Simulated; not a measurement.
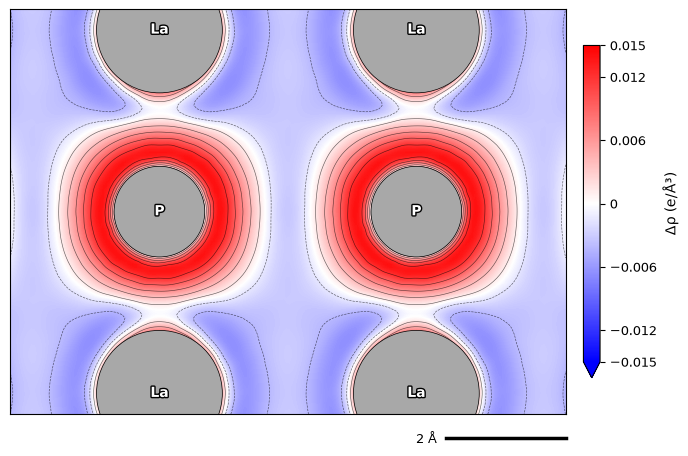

LaP. Difference of the valence pseudo-densities of two functionals at the same geometry, on the (011̄) plane of the calculation cell: one of LDA and r2SCAN less the other.

Both computed with an electronic-structure code (plane waves, PAW), on the same k-point mesh. Grey discs cover the atomic cores.

**Which was subtracted from which, and what does the map show?**

It is r2SCAN less LDA. Against LDA, r2SCAN gives more density around P (+0.012 e/Å³ on average at 0.9 Å from the nucleus).

Of two timed runs behind this, the shorter took 1.2 s of wall time and the longer 4.7 s, on 1 to 2 threads of Arm Neoverse V1 or Intel Xeon at 2.3 GHz. Shared hosts; development build.
